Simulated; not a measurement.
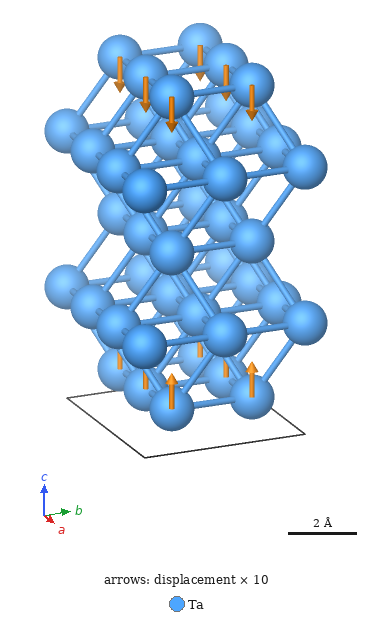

This is a relaxation of a slab of composition Ta (cut from the Im-3m phase). The starting structure is drawn; orange arrows show the displacements, magnified 10 times.

Style: ball-and-stick. Shown: the 3 × 2 repeat of the cell, outlined in the plane, without the vacuum, slightly off an axis.

Case: (1 1 0) slab, atoms relaxed. The slab is the (1 1 0) face of Ta.

Level of theory: DFT PBE, scalar-relativistic, plane waves, PAW. (plane-wave cutoff 420 eV; k-point mesh 13 × 13 × 1; occupations gaussian; smearing width 0.1 eV; no spin polarisation; dipole correction; atoms relaxed in a fixed cell; force threshold 0.02 eV/Å; at most 60 steps)

Q: What did the optimiser do to the structure, and how much energy did it gain?

A: After 3 accepted moves (4 points after the start) the energy has fallen by 56.8 meV per cell of the calculation. The largest force component goes from 0.52 to 0.0011 eV/Å. The line search rejected the trial step at point 1 of the run, counted from 0. The largest moves, 0.11 Å, are those of Ta atoms. The cell stays as it was. Near-neighbour distances that change, for instance: Ta–Ta 2.874 → 2.790 Å, Ta–Ta 3.319 → 3.246 Å. Among the angles between lasting bonds that change: Ta–Ta–Ta 70.5° → 73.0°. Cost: 2.9 min on 1 thread of Intel(R) Xeon(R) Platinum 8488C (Sapphire Rapids), with other jobs on the host, peak memory 0.59 GiB.
